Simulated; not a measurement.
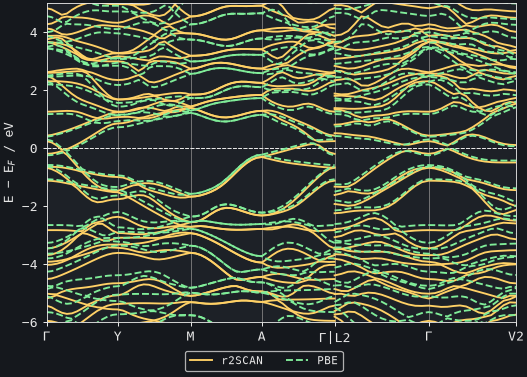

Band structures of MoP$_{4}$, space group C2/c (No. 15), 10 atoms in the cell, by two methods on the same cell. Each is counted from its own Fermi level.

Q: How do the methods compare?

A: Both give a metal. The 5 bands that come within 1 eV of the Fermi level differ by 0.09 eV on average and by 0.20 eV at most (at M).

Settings. r2SCAN: DFT r2SCAN, scalar-relativistic, plane waves, PAW, no spin polarisation, 8×8×8 k mesh, 500 eV cutoff, Gaussian smearing of 0.1 eV. PBE: DFT PBE, scalar-relativistic, plane waves, PAW, no spin polarisation, 8×8×8 k mesh, 420 eV cutoff, Gaussian smearing of 0.1 eV.

Of two timed runs behind this (inputs of 10 atoms), the shorter took 3.8 min of wall time and the longer 6.2 min, on 2 threads of Arm Neoverse V2. The hosts were shared, and the program was a development build.
